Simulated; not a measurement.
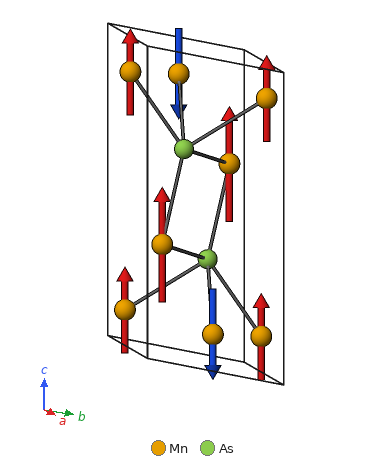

Structure drawing (ball-and-stick), viewed slightly off an axis. The wireframe shows the cell (the run's own, in a reduced setting). Arrows are the site magnetic moments above 0.25 μB (those induced on non-metal atoms are left out); longer means larger, and red and blue are up and down (without spin-orbit coupling the axis itself is arbitrary).

This is the state reached for Mn$_{3}$As. Theory: DFT PBE, scalar-relativistic, plane waves, PAW. Numerical settings: a cutoff energy of 420 eV, k-points about 0.18 Å⁻¹ apart, Gaussian smearing of 0.1 eV, collinear spins.

Q: What do the arrows say about the order?

A: Ferrimagnetic (within this cell). Site moments: 4 Mn +1.1 to +3.0 μB and 2 Mn −1.4 μB. The net spin moment of the whole cell is 5.4 μB.

The starting point was a structure listed in the Materials Project. The geometry was optimised with the program, DFT PBE, scalar-relativistic, plane waves, PAW.

Run time: the PBE cell relaxation behind this (8 atoms in its input) needed 14 min (wall time) on 4 threads of Intel Xeon Platinum 8259CL (Skylake/Cascade Lake), with a peak memory of 2.3 GiB. The host was shared, so the time is rough. The program was a development build.
